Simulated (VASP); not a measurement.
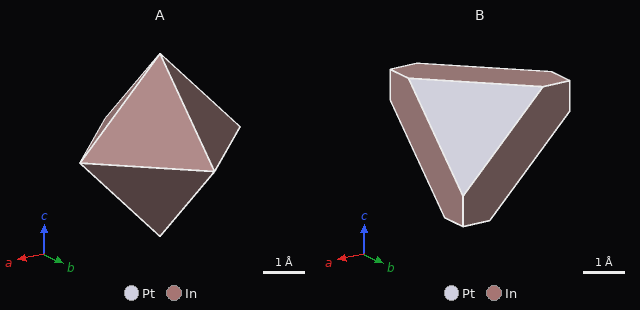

Computed Voronoi cells of the 2 sites of this structure, drawn to one scale and in one orientation; each face has the colour of the neighbour behind it.

In2Pt, space group Fm-3m (No. 225), a = 6.364 Å, b = 6.364 Å, c = 6.364 Å, α = 90.00°, β = 90.00°, γ = 90.00°

```json
{"site": "Pt", "Wyckoff": "4a", "x": "0.0000", "y": "0.0000", "z": "0.0000"}
{"site": "In", "Wyckoff": "8c", "x": "0.2500", "y": "0.2500", "z": "0.7500"}
```

Origin: an entry of the Crystallography Open Database, as set up for an electronic-structure calculation.

### Which cell belongs to which site?

A is Pt (8 faces above 1 % of the solid angle, 18.1 Å³, facing only In); B is In (10 faces above 1 % of the solid angle, 23.2 Å³, facing In 50 %, Pt 50 %).

Time and hardware: the PBE single point behind this (3 atoms in its input) took 43 s of wall time on one MPI rank of Intel Xeon Platinum 8375C (Ice Lake). Launch command: `mpirun -np 1 vasp_std > vasp.out`. The host was shared, so the time is rough.
